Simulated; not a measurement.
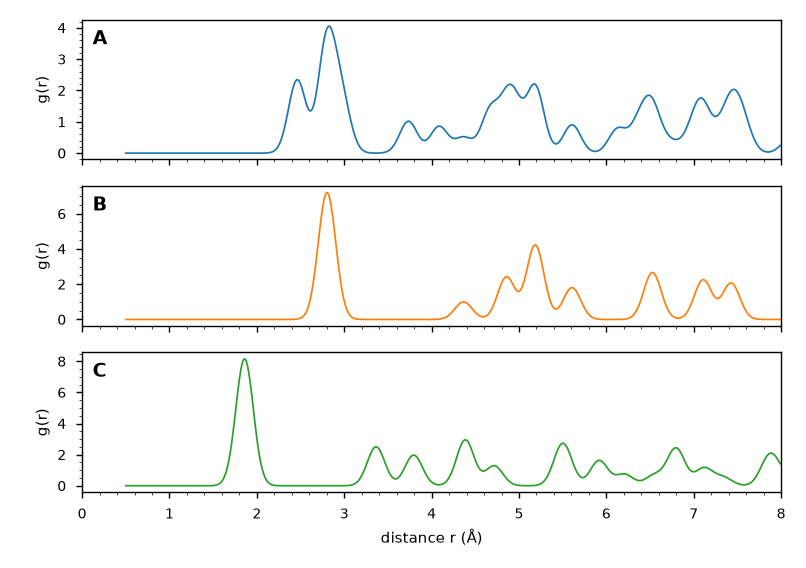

Calculated partial radial distribution functions of CoO2, each distance broadened by a Gaussian of σ = 0.10 Å. Basis of the simulation: coordinates from a relaxation with DFT PBE+D3(BJ), scalar-relativistic, plane waves, PAW.

```cif
data_structure
_symmetry_space_group_name_H-M 'P 1'
_symmetry_Int_Tables_number 1
_cell_length_a 2.8067
_cell_length_b 2.8067
_cell_length_c 4.3660
_cell_angle_alpha 90.000
_cell_angle_beta 90.000
_cell_angle_gamma 120.000
_cell_volume 29.79
loop_
_atom_site_label
_atom_site_type_symbol
_atom_site_fract_x
_atom_site_fract_y
_atom_site_fract_z
_atom_site_occupancy
Co1 Co 0.00000 0.00000 0.00000 1
O1 O 0.33333 0.66667 0.21336 1
O2 O 0.66667 0.33333 0.78664 1
```

### Assign each lettered curve to its atom pair.

panel A is O–O (first distance 2.47 Å); panel B is Co–Co (first distance 2.81 Å); panel C is Co–O (first distance 1.87 Å).

### Tabulate the first and second shells, merging distances less than 0.12 Å apart and averaging over sites.

| pair | first shell (Å) | neighbours in it | second shell (Å) | neighbours in the second |
| --- | --- | --- | --- | --- |
| O–O | 2.47 | 3 O per O | 2.81 | 6 |
| Co–Co | 2.81 | 6 Co per Co | 4.37 | 2 |
| Co–O | 1.87 | 6 O per Co | 3.37 | 6 |

Run time: a run of the PBE+D3(BJ) cell relaxation behind this (3 atoms in its input) took 84 s of wall time on one thread (processor not recorded). The program was a development build.
